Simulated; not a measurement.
## GaSb: a failed or faulty run and its cure

System: GaSb (Immm, 2 atoms in the cell).
Method of the first run: DFT, PBE, plane waves, PAW, PAW set soft_1.

The structure derives from a Materials Project entry. Text and figures count atoms from 1; the logs count them from 0 in places.

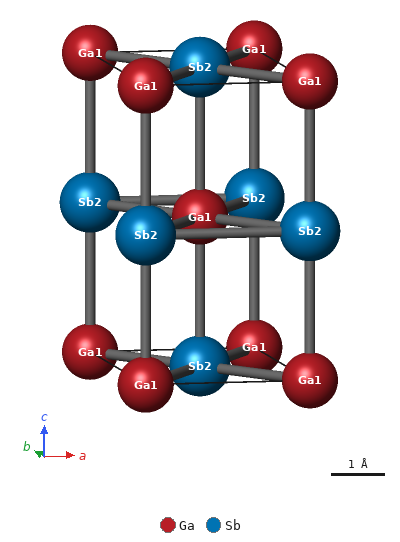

Fig. 1: The input geometry (ball-and-stick view of the cell 2 times as large as that of the calculation, set on its symmetry axes, seen slightly off an axis; atoms are numbered from 1 in the order of the input). An atom can appear more than once, as a periodic image.

### Input file, the first run
```yaml
crystal:
  lattice:
    - [-1.6058087296, 2.594768663, 2.8829486746]
    - [1.6058087296, -2.594768663, 2.8829486746]
    - [1.6058087296, 2.594768663, -2.8829486746]
  atoms:
    - { symbol: Ga, position: [0.0, 0.0, 0.0] }
    - { symbol: Sb, position: [0.5, 0.5, 0.0] }
basis:
  ecutwfc: 420
kpoints:
  mp_grid: { grid: [16, 16, 16] }
hamiltonian:
  xc: pbe
  pseudopotentials: { kind: paw, paw: { folder: soft_1 } }
scf:
  occupations: { method: gaussian, width: 0.15 }
  max_iter: many
output:
  forces: true
  eigenvalues: true
  stress: true
```

Launched with:
```bash
dft run input.yaml --threads 2 --pin off --max-ram 4096MiB --backend cpu --events-out ev --progress --plain --runs-dir out
```

Hardware: 2 threads of Intel Xeon (Sapphire Rapids), 32 GiB of memory available, shared host.

### Output (the first run)
```
Error: YAML parse error: error: line 18 column 13: invalid u64
  --> <input>:18:13
   |
16 | scf:
17 |   occupations: { method: gaussian, width: 0.15 }
18 |   max_iter: many
   |             ^ invalid u64
19 | output:
20 |   forces: true
   |
```

Question: What should be changed in this input?

Answer: The input was spoiled on purpose: a value of the wrong type. The program refused the input: “YAML parse error: error: line 18 column 13: invalid u64 --> <input>:18:13 | 16 | scf: 17 | occupations: { method: gaussian, width: 0.15 } 18 | max_iter: many | ^ invalid u64 19 | output: 20 | forces: true |”

A run of the same system that converges differs from this input as follows (lines with − go, lines with + come):
```diff
-  max_iter: many
```

### Output, shortened to warnings, some set-up lines, iterations and results (the second run)
```
Basis set: ecut = 420 eV, 929 PW (Γ), exchange–correlation on 60×60×60 points (8 copies of the dense FFT grid, shifted against one another)
Symmetry: 8 space group operations
k-points: 621 of 4096
Initial density: superposition of atomic densities (chi_scale 0.1, normalization cell, long waves kept (reshape's long-wave potential 0.00 eV rms))
[...]
SCF iter   1: F=—  HF=-10267.603243 eV  |F-HF|=—  |Δ(HF+E_count)|=         —  Δρ=2.35e-2  dr2=2.40e-1  ethr=3.10e-3  ⟨swp⟩=5.7  Hψ=55061  notcnv=0
SCF iter   2: F=—  HF=-10267.559902 eV  |F-HF|=—  |Δ(HF+E_count)|=   4.33e-2  Δρ=1.37e-2  dr2=8.72e-2  ethr=8.58e-4  ⟨swp⟩=1.9  Hψ=17142  notcnv=0  defer=19
SCF iter   3: F=—  HF=-10267.539169 eV  |F-HF|=—  |Δ(HF+E_count)|=   2.07e-2  Δρ=2.44e-3  dr2=2.77e-3  ethr=3.11e-4  ⟨swp⟩=2.9  Hψ=21613  notcnv=0  defer=19
SCF iter   4: F=—  HF=-10267.537748 eV  |F-HF|=—  |Δ(HF+E_count)|=   1.42e-3  Δρ=1.26e-3  dr2=4.45e-4  ethr=9.88e-6  ⟨swp⟩=2.0  Hψ=16698  notcnv=0  defer=20
SCF iter   5: F=—  HF=-10267.537749 eV  |F-HF|=—  |Δ(HF+E_count)|=   7.85e-7  Δρ=4.28e-4  dr2=6.71e-5  ethr=1.59e-6  ⟨swp⟩=2.0  Hψ=14883  notcnv=0  defer=21
SCF iter   6: F=—  HF=-10267.537764 eV  |F-HF|=—  |Δ(HF+E_count)|=   1.51e-5  Δρ=9.14e-5  dr2=4.70e-6  ethr=2.39e-7  ⟨swp⟩=2.0  Hψ=12626  notcnv=0  defer=65
SCF iter   7: F=—  HF=-10267.537765 eV  |F-HF|=—  |Δ(HF+E_count)|=   1.65e-6  Δρ=2.33e-5  dr2=3.46e-7  ethr=1.68e-8  ⟨swp⟩=2.0  Hψ=16698  notcnv=0  defer=65
SCF iter   8: F=-10267.537765 eV  HF=-10267.537765 eV  |F-HF|=3.13e-9  |Δ(HF+E_count)|=   1.18e-7  Δρ=5.69e-6  dr2=1.92e-8  ethr=3.57e-10  ⟨swp⟩=6.7  Hψ=52851  notcnv=0
SCF 1 converged in 8 iterations: F = -10267.537765 eV  dr2 = 1.92e-8
SCF converged after 8 iterations
Free energy (F): -10267.537765 eV
Harris-Foulkes:  -10267.537765 eV  (|F-HF|=3.13e-9)
Internal energy: -10267.527925 eV  (E = F + TS)
E sigma→0 (E₀):  -10267.532845 eV
Entropy (-TS):   -0.009840 eV (-4.920 meV/atom)
Fermi energy:    10.140613 eV
--- Per-component energies (eV) ---
  E_band       = -192.618268
  E_kinetic    = 272.978063
  E_local      = -2815.104893  (includes V_loc(G=0)·N_el)
  E_nonlocal   = 292.662543
  E_hartree    = 1478.375159
  E_xc         = -162.241859
  E_vxc        = -146.653011  (∫ρ·V_xc dr)
  E_paw        = -6529.257826  (= ΣΔE_a)
  E_vpaw       = -753.246289  (= ΣTr[D̂ρ^β])
  E_aug_tail   = -0.000065  (compensation charges beyond the density's cutoff)
  E_ewald      = -2804.939047
  E_smearing   = -0.009840  (= −TS)
  E_closure    = -0.000000  (closes the sum)
  Σ components = -10267.537765   (vs F -10267.537765, Δ=0.00e0)
--- Forces (eV/Å), atoms counted from 1 ---
  atom   1  Ga     0.00000000     0.00000000     0.00000000
  atom   2  Sb     0.00000000     0.00000000    -0.00000000
  max |Σ_I F_I| component: 1.26e-29 eV/Å
--- Stress (GPa, compression-positive) ---
        0.023401       0.000000       0.000000
        0.000000       0.032694       0.000000
        0.000000       0.000000      -0.030948
  P = ⅓ Tr σ = 0.0084 GPa (0.084 kbar)
```

### The two runs side by side

```tsv
quantity	the first run	the second run
outcome	refused	converged
free energy per atom (eV)	–	−5133.7689
gap on the mesh (eV)	–	0.00
pressure (GPa)	–	0.01
volume per atom (Å³)	–	24.02
largest force (eV/Å)	–	0.000
SCF iterations	–	8
irreducible k-points	–	621
plane waves at Γ	–	929
```
